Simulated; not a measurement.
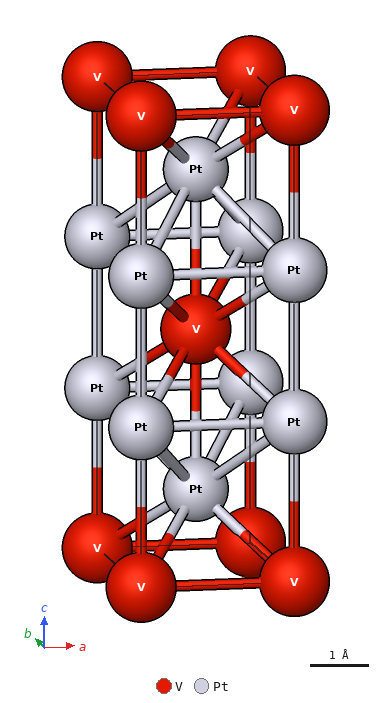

An orthographic ball-and-stick view of the structure, slightly off an axis. One conventional unit cell is framed, with atoms on its boundary repeated. Cell: a = 2.71 Å, b = 3.78 Å, c = 8.30 Å, α = 90.00°, β = 90.00°, γ = 90.00°.

The structure comes from a structure as deposited in the Crystallography Open Database. Earlier steps of the study, as a rule a relaxation of our own, may have changed the cell and positions, so they can lie some per cent off the listed ones. It was run through an electronic-structure code as a DFT input.

What can be read from this drawing?

Answer. Its composition is VPt₂. It is body-centred orthorhombic, space group Immm (No. 71). Atoms per cell: 6 (2 V, 4 Pt). V is coordinated by ten Pt and two V in a cuboctahedral arrangement (about 2.7 to 2.8 Å to Pt, 2.7 Å to V). Pt sits among seven Pt and five V in a cuboctahedral arrangement (about 2.7 to 2.8 Å to Pt, 2.7 to 2.8 Å to V). The bonds build a three-dimensional framework.

All computed values are from DFT PBEsol, scalar-relativistic, plane waves, PAW. Settings: a cutoff energy of 420 eV, k-points about 0.16 Å⁻¹ apart, Gaussian smearing of 0.1 eV, no spin polarisation.

Does it come out as a metal, or with a gap?

Answer. A metal: bands cross the Fermi level.

What does a Bader analysis give?

Answer. V +1.20 e; Pt -0.60 e.

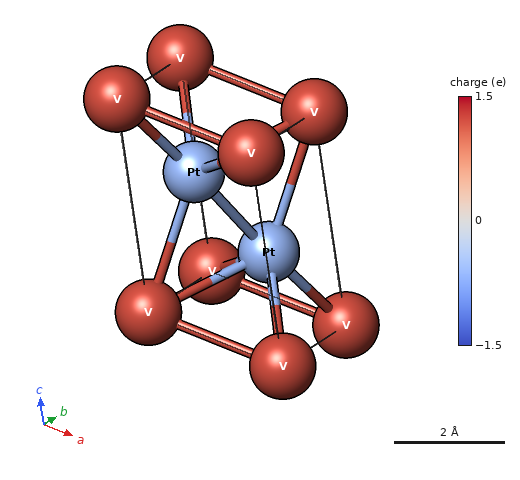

The atoms coloured by those charges. The run's cell of 3 atoms is drawn in a reduced setting, so axes and origin can differ from the first picture.

Do the forces and the stress vanish for this geometry?

Answer. Yes. All forces vanish to within 0.01 eV/Å. The pressure is 0.0 GPa, close to zero.

Run time: the PBEsol single point behind this (3 atoms in its input) took 2.9 min (wall time) on one thread of Arm Neoverse V2, with a peak memory of 2.1 GiB. The command was `dft run input.yaml --threads 1 --pin off --max-ram 2560MiB --backend cpu --events-out ev --progress --plain --runs-dir out`. The host was shared, and the program was a development build.
